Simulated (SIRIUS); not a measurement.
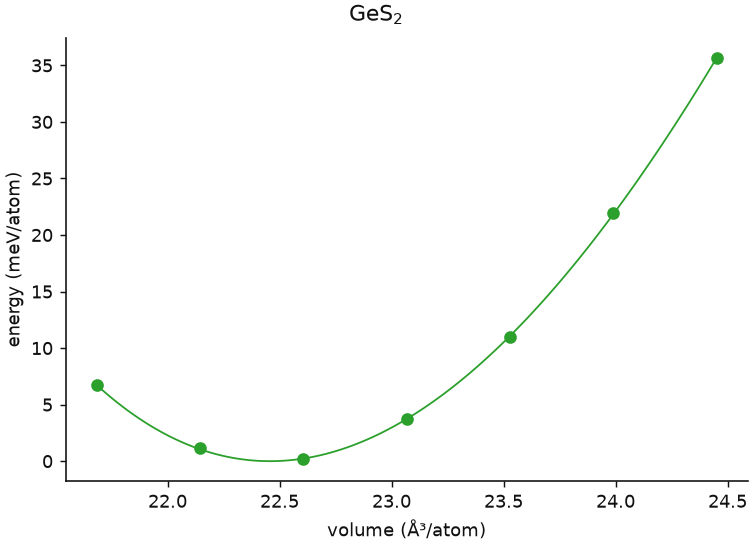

The plot gives the computed energy against volume for GeS₂, space group P4_2/nmc (No. 137).

Cell as given: a = 3.487 Å, b = 3.487 Å, c = 11.380 Å, α = 90.00°, β = 90.00°, γ = 90.00°; 6 atoms.

Calculation (SIRIUS 7.12.0): all-electron LAPW DFT, no spin polarisation; energies at scaled volumes of the given cell, shape and fractions fixed, counted from the fit's minimum, third-order Birch-Murnaghan fit. Level: LDA.

k mesh 6×6×2; occupations Fermi–Dirac; smearing width 0.05 eV; potentials all electron FP LAPW; program settings basis apw+lo standard, gk cutoff 4.04 1/bohr, pw cutoff 21 1/bohr.

Question: How stiff is the solid, and where is its volume at rest?

Answer: A third-order Birch–Murnaghan fit gives V0 = 22.46 Å³/atom, B0 = 75.8 GPa and B′ = 4.7.

Note: shape and atomic fractions are frozen while scaling, which makes layered, chain and framework solids too stiff.

Time and hardware: the LDA equation of state behind this (6 atoms in its input) took 23 min (wall time) on 2 threads of Intel Xeon 6975P-C (Granite Rapids). The host was shared with other jobs.
